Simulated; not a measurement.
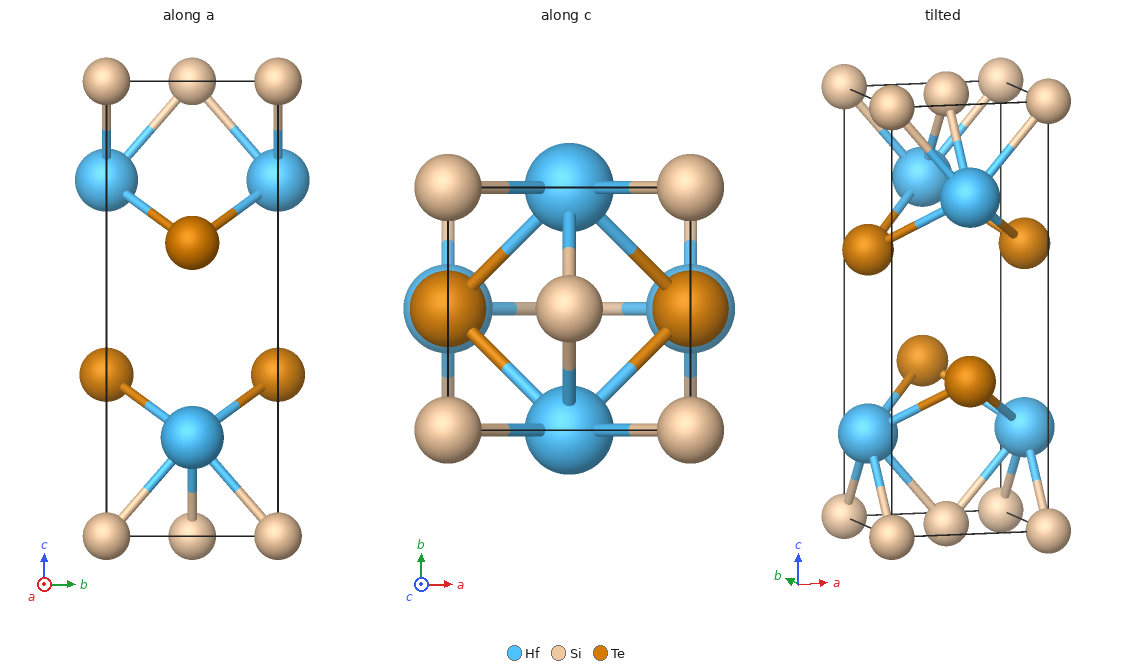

Ball-and-stick representation of a periodic structure, projected along the a axis, along the c axis and slightly off an axis. One conventional unit cell is framed, with atoms on its boundary repeated.

The bonds drawn are Hf–Si up to 3.52 Å, Hf–Te up to 3.68 Å (cut-off distances).

**Read off the composition.**

HfSiTe. The cell holds 2 Hf, 2 Si, 2 Te, counting shared atoms by their share.

**Give the crystal system and centring.**

Primitive tetragonal.

**What is the Hermann-Mauguin symbol of the space group?**

P4/nmm (No. 129), with Hf on 2c, Si on 2a and Te on 2c.

**Give the prototype.**

PbFCl type.

**Does the bonding give isolated units, chains, sheets or a framework?**

The contacts within bonding distance build HfSiTe layers parallel to (001).

Provenance: a structure as deposited in the Crystallography Open Database, scaled to 99.8 % of the listed volume; not relaxed. It was run through an electronic-structure code as a DFT input.

The run behind this (6 atoms in its input) took 83 s of wall time on one thread (processor not recorded). The program was a development build.
